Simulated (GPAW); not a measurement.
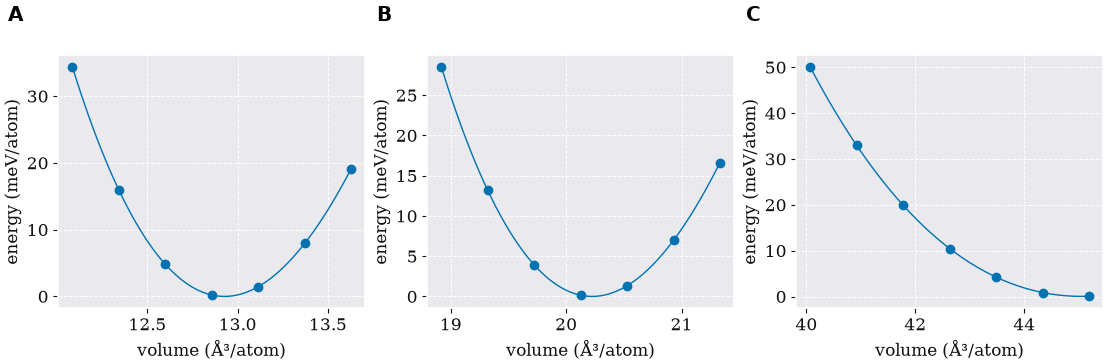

Each panel shows the energy against volume for one of these solids: BaTiO₃, P4mm (No. 99); I, Cmce (No. 64); Si, P6_3/mmc (No. 194).

Computed with GPAW 26.7.0: PAW DFT in plane waves, on a grid or in atomic orbitals, no spin polarisation; energies at scaled volumes of the given cell, shape and fractions fixed, counted from the fit's minimum, third-order Birch-Murnaghan fit. Level: r2SCAN.

### Match the panels to the solids.

A is BaTiO₃ (energy from 0.21 meV/atom to 34.34 meV/atom, V0 12.93 Å³/atom, B0 177 GPa); B is Si (energy from 0.15 meV/atom to 28.51 meV/atom, V0 20.23 Å³/atom, B0 96.3 GPa); C is I (energy from 0.03 meV/atom to 50.07 meV/atom, V0 45.05 Å³/atom, B0 23 GPa).

For BaTiO₃, limits of the calculation: the fit and the printed pressures may not fully agree, or the minimum may lie near the end of the range; the atomic fractions, and in a volume scan the shape, are frozen while scaling, which makes layered, chain and framework solids too stiff.

For I, limits of the calculation: the fit and the printed pressures may not fully agree, or the minimum may lie near the end of the range; the atomic fractions, and in a volume scan the shape, are frozen while scaling, which makes layered, chain and framework solids too stiff.

For Si, limits of the calculation: the fit and the printed pressures may not fully agree, or the minimum may lie near the end of the range; the atomic fractions, and in a volume scan the shape, are frozen while scaling, which makes layered, chain and framework solids too stiff.

Time and hardware: 3 timed runs behind this (r2SCAN equation of state; inputs of 4 to 5 atoms) needed 1.7 to 8.8 min of wall time each, on 4 MPI ranks of various AMD EPYC and Intel Xeon processors. The hosts were shared, so the times are rough.
